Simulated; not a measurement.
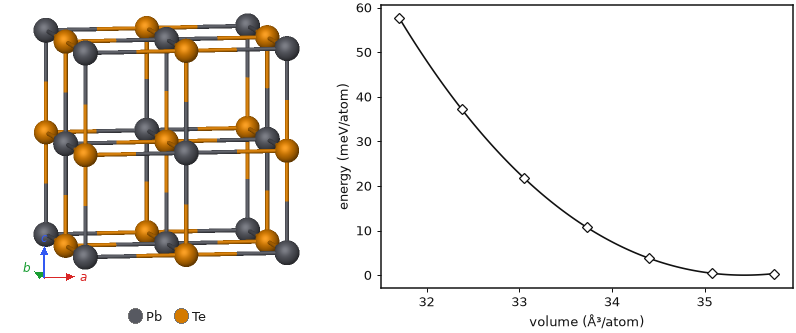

The picture above shows the energy against volume for TePb, space group Fm-3m (No. 225). The conventional cell is drawn beside the plot.

Cell as given: a = 4.569 Å, b = 4.569 Å, c = 4.569 Å, α = 60.00°, β = 60.00°, γ = 60.00°; 2 atoms.

Method: plane-wave DFT, no spin polarisation; energies at scaled volumes of the given cell, shape and fractions fixed, counted from the fit's minimum, third-order Birch-Murnaghan fit. Level: PBE.

- k mesh: 7×7×7
- occupations: Fermi–Dirac
- smearing width: 0.05 eV
- potentials: built-in PAW
- wave cutoff: 420 eV
- density cutoff: 1680 eV

This calculation gives: equilibrium volume 35.43 Å³/atom and bulk modulus 38.5 GPa.

Now the level changes from PBE to r2SCAN. The second calculation uses wave cutoff 500.0 eV. Predict the effect.

The equilibrium volume falls from 35.43 to 34.88 Å³/atom (−1.6 %) and the bulk modulus rises from 38.5 to 42.1 GPa (+9.4 %).

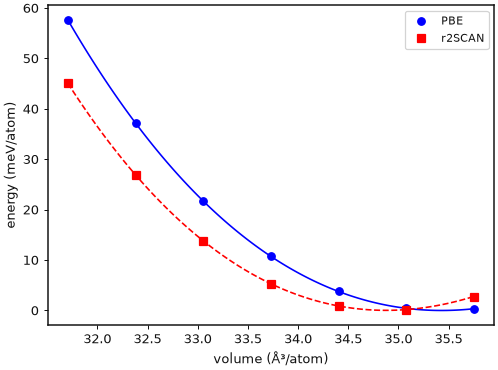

The two results together.

For both, limits of the calculation: spin-orbit coupling left out, heavy elements.

V0 and the bulk modulus come from third-order Birch–Murnaghan fits.

Wall times with 2 atoms in the input: PBE single point (7 runs), 0.91 to 1.4 s each; r2SCAN single point (7 runs), 2.5 to 3.4 s each; PBE equation of state, 7.2 s; r2SCAN equation of state, 20 s. They ran on 2 threads of Arm Neoverse V1. This isn't a like-for-like benchmark. The hosts were shared, so the times are rough. The program was a development build.
